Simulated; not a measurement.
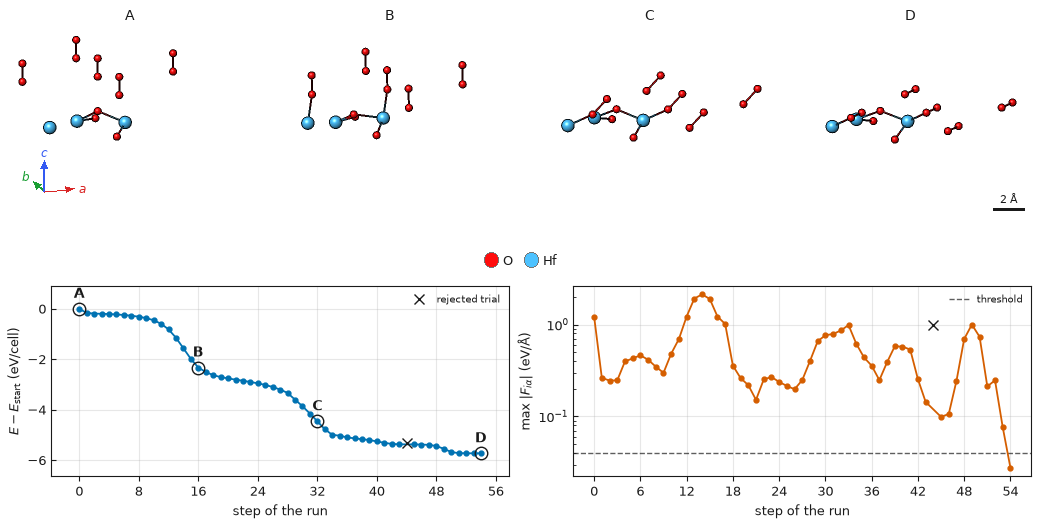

Frames of a constrained relaxation of a slab of composition Hf4O9 (cut from the P2_1/c phase), marked on the history of the run. A ball-and-stick model of the atoms within 5.8 Å of the atom that moves most (axes of the 2 × 2 repeat of the cell, outlined in the plane, without the vacuum (origin shifted)), seen slightly off an axis.

Case: 1 O2 a cell, upright, over a top O site. The slab is the (0 0 1) face of HfO2 with O2 on it. 12 atoms are held fixed.

These are results of an electronic-structure code, DFT PBE+D3(BJ), scalar-relativistic, plane waves, PAW, not measurements.

Input
```yaml
crystal:
  lattice:
    - [5.1260959495, 0.0, 0.0]
    - [0.0, 5.2021810315, 0.0]
    - [0.0, 0.0, 28.9821087261]
  atoms:
    - { symbol: O, position: [0.6347922141, 0.2419181661, 0.2760323645] }
    - { symbol: O, position: [0.5361300051, 0.7580818339, 0.2835555465] }
    - { symbol: O, position: [0.1832406017, 0.3358219371, 0.3083451252] }
    - { symbol: Hf, position: [0.8445046143, 0.5424419733, 0.3173870306] }
    - { symbol: Hf, position: [0.4118787145, 0.0424419733, 0.3324778087] }
    - { symbol: O, position: [0.0731427271, 0.8358219371, 0.341519714] }
    - { symbol: O, position: [0.7202533237, 0.2580818339, 0.3663092926] }
    - { symbol: O, position: [0.6215911147, 0.7419181661, 0.3738324747] }
    - { symbol: O, position: [0.2687017113, 0.1641780629, 0.3986220534] }
    - { symbol: Hf, position: [0.9299657239, 0.9575580267, 0.4076639587] }
    - { symbol: Hf, position: [0.4973398241, 0.4575580267, 0.4227547369] }
    - { symbol: O, position: [0.1586038367, 0.6641780629, 0.4317966422] }
    - { symbol: O, position: [0.8059420773, 0.2460643752, 0.4592391963] }
    - { symbol: O, position: [0.7067389954, 0.7615639889, 0.4677095216] }
    - { symbol: O, position: [0.3491442604, 0.3320972748, 0.4906002937] }
    - { symbol: Hf, position: [0.0175367478, 0.5413108606, 0.4967818387] }
    - { symbol: Hf, position: [0.5904578162, 0.0520259301, 0.5130991765] }
    - { symbol: O, position: [0.2455561071, 0.8350207805, 0.5251222792] }
    - { symbol: O, position: [0.8783699554, 0.2748950108, 0.5496114496] }
    - { symbol: O, position: [0.7865197476, 0.7638674383, 0.5599760197] }
    - { symbol: O, position: [0.4223970712, 0.180770282, 0.5813531491] }
    - { symbol: Hf, position: [0.11465074, 0.9534604195, 0.5880562736] }
    - { symbol: Hf, position: [0.6193644276, 0.4853909494, 0.5990535974] }
    - { symbol: O, position: [0.3129573346, 0.6861992271, 0.6205619118] }
    - { symbol: O, position: [0.3129573346, 0.6861992271, 0.7006112975], spin: 2.0 }
    - { symbol: O, position: [0.3129573346, 0.6861992271, 0.7432203434] }
basis:
  ecutwfc: 420
kpoints:
  mp_grid: { grid: [3, 3, 1] }
hamiltonian:
  xc: pbe
  dispersion: d3bj
scf:
  occupations: { method: gaussian, width: 0.05 }
output:
  forces: true
  eigenvalues: true
  populations: true
  write_density: true
  write_potential: true
  elf: true
  volumetric_format: npy
magnetization:
  spin_polarized: true
relax:
  adjacent_minimum: "off"
  f_tol: 0.04
  max_steps: 100
  constraints: [{ sites: [0, 1, 2, 3, 4, 5, 6, 7, 8, 9, 10, 11] }]
efield:
  axis: 3
  dipole_correction: true
  ramp_width: 0.04
```

Command:
```bash
dft run input.yaml --threads 8 --pin off --max-ram 20480MiB --backend cpu --events-out ev --progress --plain --runs-dir out
```

Describe the path.

Answer. The energy falls by 5.725 eV per cell of the calculation in 53 accepted moves (54 points after the start). The largest force component left free by the constraints goes from 1.2 to 0.028 eV/Å. The line search rejected the trial step at point 44 of the run, counted from 0. The atom that moves furthest is O26 (4.98 Å at 51° to the normal (−c side)). By element the largest moves are O 4.98 Å, Hf 0.22 Å. The lattice vectors keep their values. Among the contacts that change: Hf23–O26 4.584 → 2.212 Å, Hf23–O25 3.496 → 2.182 Å, O25–O26 1.235 → 1.506 Å, Hf22–O24 1.963 → 2.019 Å. New near contacts form, among them: Hf23–O25 (3.50 → 2.18 Å), Hf23–O26 (4.58 → 2.21 Å). Bond angles that change, for instance: Hf22–O24–Hf23 129.1° → 141.3°. The program noted that the starting moments weren't kept. The run may lie on a higher electronic state than the lowest, so the end point isn't shown to be the ground-state structure. The run took 57 min on 8 threads of Arm Neoverse V1 (shared host), peak memory 5.6 GiB. From step 0 to 16: O atoms move most (2.11 Å), energy −2.326 eV per cell of the calculation. From step 16 to 32: O26 moves most (2.89 Å), energy −2.128 eV per cell of the calculation. From step 32 to 54: O26 moves most (1.72 Å), energy −1.271 eV per cell of the calculation.

```json
{"step": "0", "E − E(0), meV/atom": "0.00", "largest force component, eV/Å": "1.2225", "note": ""}
{"step": "1", "E − E(0), meV/atom": "-6.16", "largest force component, eV/Å": "0.2635", "note": ""}
{"step": "2", "E − E(0), meV/atom": "-7.17", "largest force component, eV/Å": "0.2457", "note": ""}
{"step": "3", "E − E(0), meV/atom": "-7.52", "largest force component, eV/Å": "0.2469", "note": ""}
{"step": "4", "E − E(0), meV/atom": "-7.89", "largest force component, eV/Å": "0.3968", "note": ""}
{"step": "5", "E − E(0), meV/atom": "-8.52", "largest force component, eV/Å": "0.4283", "note": ""}
{"step": "6", "E − E(0), meV/atom": "-9.33", "largest force component, eV/Å": "0.4628", "note": ""}
{"step": "7", "E − E(0), meV/atom": "-10.45", "largest force component, eV/Å": "0.4147", "note": ""}
{"step": "8", "E − E(0), meV/atom": "-11.93", "largest force component, eV/Å": "0.3484", "note": ""}
{"step": "9", "E − E(0), meV/atom": "-14.08", "largest force component, eV/Å": "0.2985", "note": ""}
{"step": "10", "E − E(0), meV/atom": "-17.35", "largest force component, eV/Å": "0.4825", "note": ""}
{"step": "12", "E − E(0), meV/atom": "-31.29", "largest force component, eV/Å": "1.2237", "note": ""}
{"step": "15", "E − E(0), meV/atom": "-76.31", "largest force component, eV/Å": "1.9024", "note": ""}
{"step": "17", "E − E(0), meV/atom": "-96.19", "largest force component, eV/Å": "1.0150", "note": ""}
{"step": "19", "E − E(0), meV/atom": "-103.94", "largest force component, eV/Å": "0.2618", "note": ""}
{"step": "22", "E − E(0), meV/atom": "-109.55", "largest force component, eV/Å": "0.2526", "note": ""}
{"step": "24", "E − E(0), meV/atom": "-113.47", "largest force component, eV/Å": "0.2375", "note": ""}
{"step": "26", "E − E(0), meV/atom": "-119.07", "largest force component, eV/Å": "0.1979", "note": ""}
{"step": "29", "E − E(0), meV/atom": "-138.36", "largest force component, eV/Å": "0.6589", "note": ""}
{"step": "31", "E − E(0), meV/atom": "-159.57", "largest force component, eV/Å": "0.7905", "note": ""}
{"step": "33", "E − E(0), meV/atom": "-183.38", "largest force component, eV/Å": "0.9877", "note": ""}
{"step": "35", "E − E(0), meV/atom": "-193.28", "largest force component, eV/Å": "0.4396", "note": ""}
{"step": "38", "E − E(0), meV/atom": "-198.65", "largest force component, eV/Å": "0.3893", "note": ""}
{"step": "40", "E − E(0), meV/atom": "-202.02", "largest force component, eV/Å": "0.5753", "note": ""}
{"step": "42", "E − E(0), meV/atom": "-205.78", "largest force component, eV/Å": "0.2548", "note": ""}
{"step": "45", "E − E(0), meV/atom": "-206.60", "largest force component, eV/Å": "0.0990", "note": ""}
{"step": "47", "E − E(0), meV/atom": "-207.28", "largest force component, eV/Å": "0.2438", "note": ""}
{"step": "49", "E − E(0), meV/atom": "-213.31", "largest force component, eV/Å": "1.0004", "note": ""}
{"step": "52", "E − E(0), meV/atom": "-220.04", "largest force component, eV/Å": "0.2471", "note": ""}
{"step": "54", "E − E(0), meV/atom": "-220.20", "largest force component, eV/Å": "0.0276", "note": ""}
```

Limits of the set-up: the periodic images lie only 5.1 Å apart, so the values are limited by the cell's size.
